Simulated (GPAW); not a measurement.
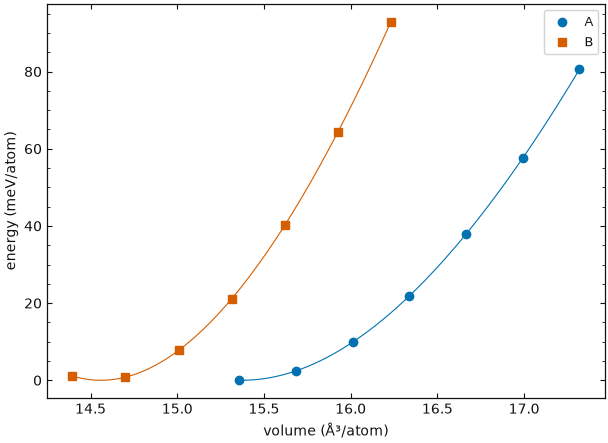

The figure compares two calculations of the energy against volume, each curve from its own zero. The first is for TiAl, space group P4/mmm (No. 123).

The cell holds 2 atoms.

Computed with GPAW 26.7.0: PAW DFT in plane waves, on a grid or in atomic orbitals, no spin polarisation; energies at scaled volumes of the given cell, shape and fractions fixed, counted from the fit's minimum, third-order Birch-Murnaghan fit. Level: LDA.

```
         setting                                 value
          k mesh                                 9×9×7
     occupations                           Fermi–Dirac
  smearing width                               0.05 eV
      potentials  GPAW PAW data sets (gpaw data 1.2.1)
     wave cutoff                                600 eV
program settings                              basis pw
```

In the second, Al is replaced by Pd on all its sites, which gives TiPd in the same structure. The second calculation uses k mesh 8×8×6.

Which of A and B is the second calculation, and what did the change do?

B. The equilibrium volume falls from 15.37 to 14.56 Å³/atom (−5.3 %) and the bulk modulus rises from 128 to 190 GPa (+48 %).

For TiAl, limits of the calculation: the fit and the printed pressures may not fully agree, or the minimum may lie near the end of the range; the atomic fractions, and in a volume scan the shape, are frozen while scaling, which makes layered, chain and framework solids too stiff.

For TiPd, limits of the calculation: the atomic fractions, and in a volume scan the shape, are frozen while scaling, which makes layered, chain and framework solids too stiff.

V0 and the bulk modulus come from third-order Birch–Murnaghan fits.

Cost: of two timed runs behind this (LDA equation of state; inputs of 2 atoms), the shorter took 1.8 min of wall time and the longer 3.6 min, on one thread of Arm Neoverse V2. The hosts were shared, so the times are rough.
